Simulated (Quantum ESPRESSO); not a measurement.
# Sc: relaxation of cell and atoms (part 2 of 2)

Sc (2 atoms in the cell); Kohn-Sham DFT of a periodic cell, PBE, SSSP 1.3 efficiency PBE, no spin polarisation (Quantum ESPRESSO 7.5); cutoff 938.79 eV, 9×9×5 k-mesh, fermi-dirac of 0.05 eV. The structure derives from an entry of the Crystallography Open Database.

Geometry of the input (Å; fractional positions):
```
3.3090  0.0000  0.0000
-1.6545  2.8657  0.0000
0.0000  0.0000  5.2733
Sc 0.6667  0.3333  0.7500
Sc 0.3333  0.6667  0.2500
```

Output, continued
```
   -40.1344 -40.1344 -18.8783 -18.8714 -18.8714 -18.7782 -18.7164 -18.7164
     8.7484   8.7484   8.7557   8.8792  10.0746  10.0746  11.2961  12.5249
    12.8220  12.8220

          k = 0.4265 0.7386 0.3211 (  3279 PWs)   bands (ev):

   -40.1344 -40.1344 -18.9097 -18.9097 -18.8476 -18.8093 -18.6772 -18.6772
     8.8604   8.9174   9.0590   9.0590   9.6617   9.6617  11.4304  11.8617
    12.8595  12.8595

     the Fermi energy is     9.2860 ev

!    total energy              =    -183.73063817 Ry
     estimated scf accuracy    <          2.1E-10 Ry
     smearing contrib. (-TS)   =      -0.00265184 Ry
     internal energy E=F+TS    =    -183.72798633 Ry

     The total energy is F=E-TS. E is the sum of the following terms:
     one-electron contribution =     -73.06361786 Ry
     hartree contribution      =      39.54083990 Ry
     xc contribution           =     -23.72964530 Ry
     ewald contribution        =    -126.47556307 Ry

     convergence has been achieved in   9 iterations

     Forces acting on atoms (cartesian axes, Ry/au):

     atom    1 type  1   force =     0.00000000   -0.00000000    0.00000000
     atom    2 type  1   force =     0.00000000    0.00000000    0.00000000

     Total force =     0.000000     Total SCF correction =     0.000000

     Computing stress (Cartesian axis) and pressure

          total   stress  (Ry/bohr**3)                   (kbar)     P=       -6.16
  -0.00000777  -0.00000000   0.00000000           -1.14       -0.00        0.00
  -0.00000000  -0.00000777   0.00000000           -0.00       -1.14        0.00
   0.00000000   0.00000000  -0.00011003            0.00        0.00      -16.19

     BFGS Geometry Optimization
     Energy error            =      1.3E-01 Ry
     Gradient error          =      1.0E-25 Ry/Bohr
     Cell gradient error     =      3.2E+02 kbar

     number of scf cycles    =   1
     number of bfgs steps    =   0

     enthalpy           new  =    -183.0424664301 Ry

     new trust radius        =       0.1974177139 bohr
     new conv_thr            =       0.0000000004 Ry

     new unit-cell volume =    287.46528 a.u.^3 (    42.59796 Ang^3 )
     density =      3.50491 g/cm^3

CELL_PARAMETERS (alat=  8.00000000)
   0.741635063  -0.000000000   0.000000000
  -0.370817532   0.642274805   0.000000000
   0.000000000   0.000000000   1.178702738

ATOMIC_POSITIONS (crystal)
Sc               0.6666666667        0.3333333333        0.7500000000
Sc               0.3333333333        0.6666666667        0.2500000000

     NEW-OLD atomic charge density approx. for the potential
     New effective cutoffs (rho, wfc):  306.84   77.05

     Self-consistent Calculation

     iteration #  1     ecut=    69.00 Ry     beta= 0.50
     Davidson diagonalization with overlap
     ethr =  1.00E-06,  avg # of iterations =  6.7

     total energy              =    -183.71624512 Ry
     estimated scf accuracy    <       0.00047947 Ry

[... 56 further cycles ...]
     iteration #  1     ecut=    69.00 Ry     beta= 0.50
     Davidson diagonalization with overlap
     c_bands:  1 eigenvalues not converged
     c_bands:  2 eigenvalues not converged
     ethr =  1.00E-06,  avg # of iterations = 12.6

     total energy              =    -183.65124470 Ry
     estimated scf accuracy    <       0.01245671 Ry

     iteration #  2     ecut=    69.00 Ry     beta= 0.50
     Davidson diagonalization with overlap
     ethr =  5.66E-05,  avg # of iterations =  1.9

     total energy              =    -183.65300945 Ry
     estimated scf accuracy    <       0.00071143 Ry

     iteration #  3     ecut=    69.00 Ry     beta= 0.50
     Davidson diagonalization with overlap
     ethr =  3.23E-06,  avg # of iterations =  2.9

     total energy              =    -183.65313568 Ry
     estimated scf accuracy    <       0.00010563 Ry

     iteration #  4     ecut=    69.00 Ry     beta= 0.50
     Davidson diagonalization with overlap
     ethr =  4.80E-07,  avg # of iterations =  2.4

     total energy              =    -183.65314547 Ry
     estimated scf accuracy    <       0.00000221 Ry

     iteration #  5     ecut=    69.00 Ry     beta= 0.50
     Davidson diagonalization with overlap
     ethr =  1.01E-08,  avg # of iterations =  3.8

     total energy              =    -183.65314687 Ry
     estimated scf accuracy    <       0.00000019 Ry

     iteration #  6     ecut=    69.00 Ry     beta= 0.50
     Davidson diagonalization with overlap
     ethr =  8.61E-10,  avg # of iterations =  3.2

     total energy              =    -183.65314687 Ry
     estimated scf accuracy    <       0.00000008 Ry

     iteration #  7     ecut=    69.00 Ry     beta= 0.50
     Davidson diagonalization with overlap
     ethr =  3.62E-10,  avg # of iterations =  2.0

     total energy              =    -183.65314688 Ry
     estimated scf accuracy    <          9.0E-11 Ry

     iteration #  8     ecut=    69.00 Ry     beta= 0.50
     Davidson diagonalization with overlap
     ethr =  4.11E-13,  avg # of iterations =  5.1

     total energy              =    -183.65314688 Ry
     estimated scf accuracy    <          1.3E-10 Ry

     iteration #  9     ecut=    69.00 Ry     beta= 0.50
     Davidson diagonalization with overlap
     ethr =  4.11E-13,  avg # of iterations =  3.5

     total energy              =    -183.65314688 Ry
     estimated scf accuracy    <          1.3E-10 Ry

     iteration # 10     ecut=    69.00 Ry     beta= 0.50
     Davidson diagonalization with overlap
     ethr =  4.11E-13,  avg # of iterations =  2.1

     End of self-consistent calculation

          k = 0.0000 0.0000 0.0000 (  2321 PWs)   bands (ev):

   -34.7976 -34.5265 -14.0556 -13.0571 -13.0571 -12.8811 -12.8811 -12.8166
     8.3919  11.7534  15.6889  15.8305  15.8305  16.2452  16.5391  16.5391
    16.9447  16.9447

          k = 0.0000 0.0000 0.1830 (  2303 PWs)   bands (ev):

   -34.7724 -34.5531 -13.9443 -13.0405 -13.0405 -12.9430 -12.8981 -12.8981
     8.7578  11.6284  15.2465  15.6750  15.6750  15.9843  16.2966  16.2966
    17.3945  17.3945

          k = 0.0000 0.0000 0.3660 (  2333 PWs)   bands (ev):

   -34.7056 -34.6219 -13.6467 -13.2649 -12.9967 -12.9967 -12.9423 -12.9423
     9.7375  10.9278  14.9369  15.3779  15.6246  15.6246  15.8719  15.8719
    18.2043  18.2043

          k =-0.0000 0.1828 0.0000 (  2327 PWs)   bands (ev):

   -34.7758 -34.5190 -14.0098 -13.1486 -13.0879 -12.9759 -12.8909 -12.8373
     8.7567  12.0471  15.1126  15.2374  16.1245  16.2957  16.6638  16.6883
    16.6983  16.8008

          k =-0.0000 0.1828 0.1830 (  2320 PWs)   bands (ev):

   -34.7518 -34.5441 -13.9112 -13.1262 -13.0693 -13.0546 -12.9100 -12.8919
     9.1056  11.9389  14.6759  15.2562  15.8980  15.9691  16.2953  16.5155
    17.2801  17.3836

          k =-0.0000 0.1828 0.3660 (  2322 PWs)   bands (ev):

   -34.6885 -34.6092 -13.6488 -13.3177 -13.0598 -13.0204 -12.9773 -12.9596
    10.0479  11.2261  14.5299  15.0984  15.5262  15.8390  15.9062  16.0950
    18.1328  18.2351

          k =-0.0000 0.3655 0.0000 (  2323 PWs)   bands (ev):

   -34.7179 -34.5019 -13.8834 -13.3826 -13.2035 -13.1612 -12.9198 -12.8997
     9.7425  12.6626  14.0709  14.4246  15.8862  16.2019  16.3126  16.9513
    17.3286  17.5201

          k =-0.0000 0.3655 0.1830 (  2316 PWs)   bands (ev):

   -34.6977 -34.5229 -13.8337 -13.3450 -13.2697 -13.1385 -12.9432 -12.9258
    10.0286  12.6213  13.7747  14.5306  15.6575  16.1612  16.1677  17.0747
    17.5027  17.6650

          k =-0.0000 0.3655 0.3660 (  2317 PWs)   bands (ev):

   -34.6442 -34.5775 -13.6923 -13.4934 -13.1733 -13.0788 -13.0230 -13.0042
    10.8165  11.8781  13.9729  14.5759  15.2859  15.7418  16.3011  16.6806
    18.1295  18.4241

          k =-0.0000 0.5483 0.0000 (  2309 PWs)   bands (ev):

   -34.6451 -34.4888 -13.7092 -13.6500 -13.4448 -13.2392 -13.0004 -12.9565
    11.0083  12.7497  13.2025  14.0653  15.7525  15.9736  15.9824  18.1049
    18.3097  18.4834

          k =-0.0000 0.5483 0.1830 (  2317 PWs)   bands (ev):

   -34.6303 -34.5038 -13.8147 -13.5684 -13.4261 -13.2128 -12.9926 -12.9841
    11.1327  12.7060  13.2502  14.1703  15.5593  15.9566  16.1516  18.0587
    18.3170  18.3737

          k =-0.0000 0.5483 0.3660 (  2315 PWs)   bands (ev):

   -34.5914 -34.5431 -13.8243 -13.7181 -13.2089 -13.1431 -13.0558 -13.0463
    11.5310  12.1614  13.7597  14.2645  15.3833  15.7920  16.5288  17.3349
    18.5820  18.7996

          k =-0.0000 0.7311 0.0000 (  2306 PWs)   bands (ev):

   -34.5880 -34.4893 -13.8236 -13.5947 -13.5529 -13.2880 -13.1084 -12.9818
    11.9694  12.4000  12.7260  14.0603  15.4980  15.7934  16.3985  19.0224
    19.3265  19.6185

          k =-0.0000 0.7311 0.1830 (  2305 PWs)   bands (ev):

   -34.5785 -34.4987 -13.9060 -13.7015 -13.3986 -13.2595 -13.0663 -13.0118
    11.7607  12.3376  13.3152  13.8378  15.7622  16.0429  16.2212  18.8076
    19.0948  19.4574

          k =-0.0000 0.7311 0.3660 (  2302 PWs)   bands (ev):

   -34.5538 -34.5233 -13.9464 -13.8641 -13.1866 -13.1841 -13.0895 -13.0638
    11.7469  12.0885  13.7254  14.0809  15.8778  16.2893  16.5171  17.6372
    19.1918  19.3283

          k = 0.1583 0.2742 0.0000 (  2337 PWs)   bands (ev):

   -34.7359 -34.5067 -13.9236 -13.2816 -13.2181 -13.0702 -12.9287 -12.8790
     9.4367  12.5342  14.3700  14.5748  15.9892  16.1074  16.6368  16.7290
    16.9606  17.4162

          k = 0.1583 0.2742 0.1830 (  2329 PWs)   bands (ev):

   -34.7144 -34.5290 -13.8544 -13.2509 -13.2404 -13.1063 -12.9505 -12.9064
     9.7473  12.4705  14.0053  14.6707  15.7628  16.1068  16.2152  16.8664
    17.3216  17.6280

          k = 0.1583 0.2742 0.3660 (  2312 PWs)   bands (ev):

   -34.6578 -34.5870 -13.6695 -13.4325 -13.1364 -13.0870 -13.0040 -12.9920
    10.5984  11.7233  14.0960  14.7126  15.3086  15.7347  16.2195  16.4849
    18.0898  18.3917

          k = 0.1583 0.4569 0.0000 (  2320 PWs)   bands (ev):

   -34.6702 -34.4919 -13.7718 -13.5133 -13.4045 -13.1900 -12.9842 -12.9619
    10.6001  13.0147  13.5227  13.9318  15.6128  15.8255  16.3074  17.5426
    17.7930  18.4109

          k = 0.1583 0.4569 0.1830 (  2319 PWs)   bands (ev):

   -34.6533 -34.5091 -13.7897 -13.4948 -13.3715 -13.2051 -13.0148 -12.9506
    10.8130  13.0122  13.3610  14.0821  15.4188  15.9820  16.1061  17.4522
    18.0536  18.3090

          k = 0.1583 0.4569 0.3660 (  2316 PWs)   bands (ev):

   -34.6091 -34.5540 -13.7518 -13.6272 -13.2124 -13.1636 -13.0712 -13.0018
    11.4098  12.2534  13.8452  14.3045  15.1019  15.4915  16.4687  17.0439
    18.5067  18.6792

          k = 0.1583 0.6397 0.0000 (  2311 PWs)   bands (ev):

   -34.6030 -34.4876 -13.7340 -13.5973 -13.5389 -13.3012 -13.0752 -13.0283
    11.7949  12.7687  12.9118  13.8627  15.3799  15.9004  16.2165  18.4284
    18.8407  19.4928

          k = 0.1583 0.6397 0.1830 (  2308 PWs)   bands (ev):

   -34.5920 -34.4986 -13.8330 -13.6517 -13.4170 -13.2760 -13.0822 -13.0106
    11.7695  12.6907  13.1967  13.9656  15.3863  15.8037  16.2381  18.2537
    18.8512  19.0431

          k = 0.1583 0.6397 0.3660 (  2304 PWs)   bands (ev):

   -34.5632 -34.5275 -13.8744 -13.7961 -13.2798 -13.1885 -13.1109 -13.0134
    11.9146  12.3206  13.7748  14.2589  15.2127  15.5267  16.6406  17.4470
    18.8531  19.4287

          k = 0.1583 0.8225 0.0000 (  2300 PWs)   bands (ev):

   -34.5698 -34.4925 -13.8202 -13.5911 -13.4980 -13.3445 -13.1502 -13.0456
    12.4302  12.4414  12.6922  13.9247  15.3534  15.6907  16.5054  19.1561
    19.2072  19.5205

          k = 0.1583 0.8225 0.1830 (  2306 PWs)   bands (ev):

   -34.5623 -34.4998 -13.8903 -13.6986 -13.4165 -13.2692 -13.1288 -13.0396
    12.0285  12.5055  13.4565  13.6785  15.3509  15.8784  16.4532  18.7604
    19.1093  19.4129

          k = 0.1583 0.8225 0.3660 (  2301 PWs)   bands (ev):

   -34.5429 -34.5190 -13.9334 -13.8594 -13.3081 -13.1994 -13.1102 -13.0219
    11.9803  12.3016  13.7992  14.1957  15.2025  15.7887  16.8562  17.6773
    19.0755  19.3512

          k = 0.3166 0.5483 0.0000 (  2311 PWs)   bands (ev):

   -34.6088 -34.4871 -13.6279 -13.6142 -13.5605 -13.2840 -13.1001 -13.0627
    11.7820  13.0447  13.3678  13.3702  15.2108  15.9961  16.0781  17.9519
    18.8259  19.3757

          k = 0.3166 0.5483 0.1830 (  2313 PWs)   bands (ev):

   -34.5972 -34.4987 -13.7561 -13.6561 -13.3636 -13.3390 -13.1245 -13.0059
    11.8771  12.8808  13.5225  13.6383  15.2166  15.6552  16.0898  17.8627
    18.7327  19.0889

          k = 0.3166 0.5483 0.3660 (  2313 PWs)   bands (ev):

   -34.5668 -34.5292 -13.8095 -13.7501 -13.3267 -13.2601 -13.0963 -12.9960
    12.1544  12.5470  13.9652  14.0978  14.9842  15.0126  16.4144  17.2201
    18.8485  19.4644

          k = 0.3166 0.7311 0.0000 (  2303 PWs)   bands (ev):

   -34.5568 -34.4957 -13.7363 -13.5524 -13.4577 -13.4181 -13.1818 -13.1776
    12.7306  12.7696  13.0164  13.5480  15.1560  15.5785  16.5512  18.5899
    19.2460  19.3542

          k = 0.3166 0.7311 0.1830 (  2302 PWs)   bands (ev):

   -34.5509 -34.5014 -13.7846 -13.6719 -13.4939 -13.2820 -13.2092 -13.0753
    12.5145  12.9758  13.2550  13.6957  15.0996  15.3186  16.5363  18.4342
    18.7542  19.4016

          k = 0.3166 0.7311 0.3660 (  2302 PWs)   bands (ev):

   -34.5354 -34.5165 -13.8448 -13.7999 -13.4469 -13.3388 -13.0692 -13.0060
    12.5521  12.7957  13.8286  14.3051  14.5631  14.9259  16.7322  17.4114
    18.8916  19.3343

          k = 0.4749 0.8225 0.0000 (  2286 PWs)   bands (ev):

   -34.5187 -34.5187 -13.7051 -13.5059 -13.5059 -13.3132 -13.3132 -13.2806
    12.7361  13.2545  13.2545  13.2593  15.2435  15.2435  16.7775  18.9191
    18.9191  19.2893

          k = 0.4749 0.8225 0.1830 (  2298 PWs)   bands (ev):

   -34.5186 -34.5186 -13.6660 -13.6507 -13.6507 -13.3226 -13.1630 -13.1630
    12.8881  13.3023  13.3573  13.3573  15.0336  15.0336  16.7314  18.5123
    18.9503  18.9503

          k = 0.4749 0.8225 0.3660 (  2289 PWs)   bands (ev):

   -34.5184 -34.5184 -13.7776 -13.7776 -13.5622 -13.4311 -13.0273 -13.0273
    13.1951  13.3453  13.5774  13.5774  14.6659  14.6659  16.8105  17.4152
    18.9374  18.9374

     the Fermi energy is    13.8973 ev

!    total energy              =    -183.65314688 Ry
     estimated scf accuracy    <          3.5E-13 Ry
     smearing contrib. (-TS)   =      -0.00202861 Ry
     internal energy E=F+TS    =    -183.65111827 Ry

     The total energy is F=E-TS. E is the sum of the following terms:
     one-electron contribution =     -50.14527999 Ry
     hartree contribution      =      32.61697932 Ry
     xc contribution           =     -24.22073019 Ry
     ewald contribution        =    -141.90208742 Ry

     convergence has been achieved in  10 iterations

     Forces acting on atoms (cartesian axes, Ry/au):

     atom    1 type  1   force =    -0.00000000   -0.00000000   -0.00000000
     atom    2 type  1   force =     0.00000000    0.00000000    0.00000000

     Total force =     0.000000     Total SCF correction =     0.000000

     Computing stress (Cartesian axis) and pressure

          total   stress  (Ry/bohr**3)                   (kbar)     P=      299.87
   0.00203849   0.00000000   0.00000000          299.87        0.00        0.00
   0.00000000   0.00203849   0.00000000            0.00      299.87        0.00
   0.00000000   0.00000000   0.00203836            0.00        0.00      299.85

=------------------------------------------------------------------------------=
   JOB DONE.
=------------------------------------------------------------------------------=
```

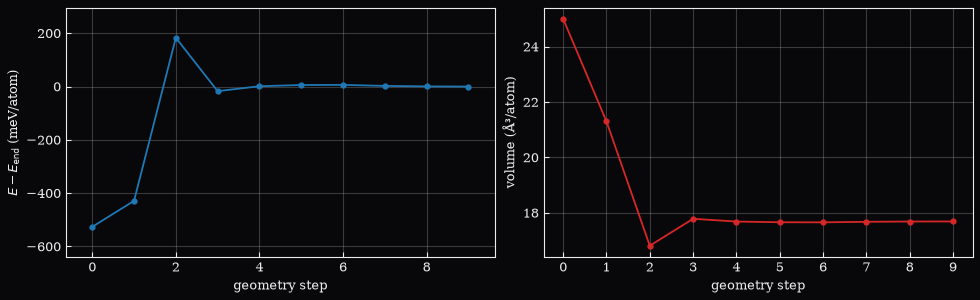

Fig. 1: Progress of the relaxation, step by step (steps are counted from 0).

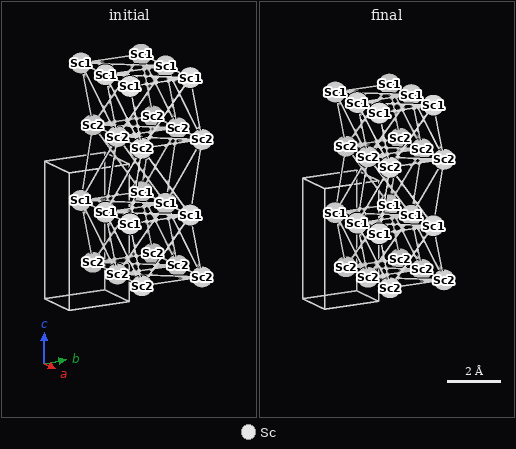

Fig. 2: Before (left) and after (right) the relaxation, at one scale (ball-and-stick view of the cell of the calculation, repeated 3 × 2 × 2, seen slightly off an axis). After 9 geometry steps the energy has risen by 526 meV per atom. All forces vanish by symmetry, so only the cell relaxes. The atoms keep their places relative to the cell (all moves are under 0.005 Å). The volume changes by −29.2 %, with a = b 3.309 → 2.972 Å (−10.2 %), c 5.273 → 4.626 Å (−12.3 %). Distances before and after: Sc1–Sc2 3.256 → 2.880 Å, Sc1–Sc1 3.309 → 2.972 Å. The space group stays P6_3/mmc (No. 194). (Atoms are counted from 1 in the order of the input.)

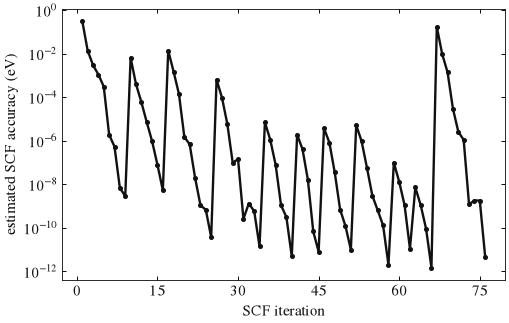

Fig. 3: Convergence of the self-consistent field: estimated SCF accuracy against the iteration. The field takes 76 iterations in all.

Results in brief

- outcome: converged
- space group (tolerance 0.01 Å): P6₃/mmc (194)
- electrons treated: 22
- free energy: −2498.7284 eV
- Fermi energy: 13.897 eV
- gap on the k-point mesh: none (metallic)
- pressure: 29.99 GPa
- final volume: 35.38 Å³
- largest force (length of the vector) at the end: under 0.001 eV/Å
- final cell: a = 2.972 Å, b = 2.972 Å, c = 4.626 Å, α = 90.00°, β = 90.00°, γ = 120.00°
- hardware: 1 thread of Arm Neoverse V2, 24 GiB of memory available, shared host
- wall time: 3.4 min
- peak memory: 0.08 GiB

Notes

The cell is under a pressure of 30 GPa at this level, so it is not at its volume of zero pressure.
